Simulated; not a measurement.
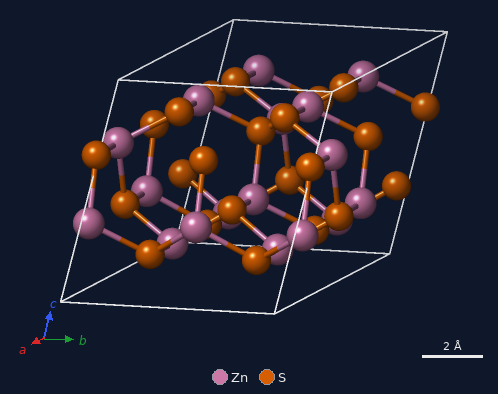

Structure drawing (ball-and-stick), viewed slightly off an axis. The box is the conventional unit cell; atoms on or close to its faces, edges and corners are drawn wherever they repeat.

The composition is Zn$_{7}$S$_{8}$.

**What surrounds each Zn atom?**

Each Zn has four S in a tetrahedral arrangement at about 2.3 to 2.4 Å.

**Is the bonded network molecular, chain-like, layered or three-dimensional?**

The bonds build a three-dimensional framework.

Source of the structure: a structure as deposited in the Crystallography Open Database. Later steps of the study changed the cell or its atoms. The atoms were relaxed in a fixed cell with DFT PBEsol, scalar-relativistic, plane waves, PAW.

Run time: the PBEsol relaxation behind this (15 atoms in its input) took 38 s on 4 threads of Intel Xeon Platinum 8559C (Emerald Rapids), with a peak memory of 1.2 GiB. The host was shared with other jobs. The program was a development build.
